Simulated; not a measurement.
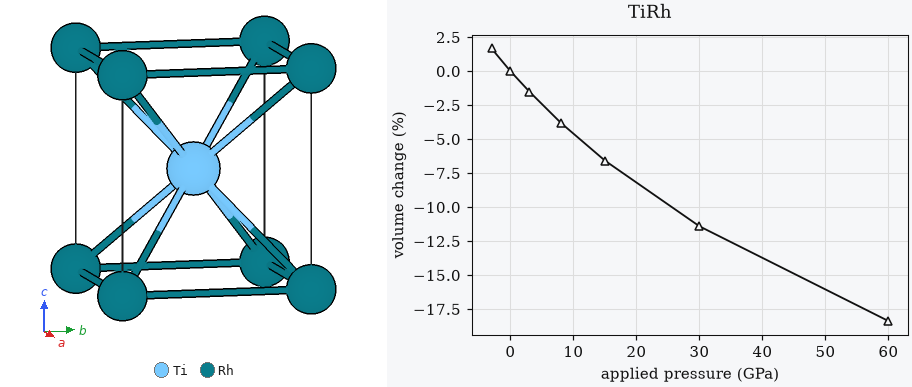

The plot gives the computed volume change against applied pressure for TiRh, space group P4/mmm (No. 123). The conventional cell is drawn beside the plot.

Starting cell:
```
CELL_PARAMETERS angstrom
2.96600 0.00000 0.00000
0.00000 2.96600 0.00000
0.00000 0.00000 3.40660
ATOMIC_POSITIONS crystal
Ti 0.50000 0.50000 0.50000
Rh 0.00000 0.00000 0.00000
```

How it was computed, with an electronic-structure code: volume, enthalpy and cell of a crystal along a series of hydrostatic pressures at zero temperature, keeping its symmetry; changes are against the given cell; the k mesh follows the cell and the gap; plane waves with PAW datasets, Γ-centred k mesh; energies extrapolated to zero smearing. Level: PBE, no spin polarisation.

- wave cutoff: 420 eV
- occupations: Gaussian
- k mesh at zero pressure: 14×14×12
- smearing width at zero pressure: 0.1 eV

From this curve and the settings, what does the calculation give for the change of a, change of c and enthalpy change at the same points?

The change of a falls from 0.55 % at applied pressure −3 GPa to −6.87 % at 60 GPa. The change of c falls from 0.56 % at applied pressure −3 GPa to −5.90 % at 60 GPa. The enthalpy change rises from −0.28 eV/atom at applied pressure −3 GPa to 5.01 eV/atom at 60 GPa.

```csv
applied pressure (GPa),change of a (%),change of c (%),enthalpy change (eV/atom)
-3,0.55,0.56,-0.28
0,0.00,0.00,0.00
3,-0.52,-0.47,0.28
8,-1.31,-1.23,0.73
15,-2.28,-2.18,1.35
30,-3.99,-3.90,2.63
60,-6.87,-5.90,5.01
```

Note: far from the equilibrium volume.

Timing: 7 timed runs behind this (inputs of 2 atoms) needed 29 to 52 s of wall time each (median 31 s), on one thread of Arm Neoverse V2 (where recorded). For example: PBE cell relaxation, 34 s. Some hosts were shared with other jobs. The program was a development build.
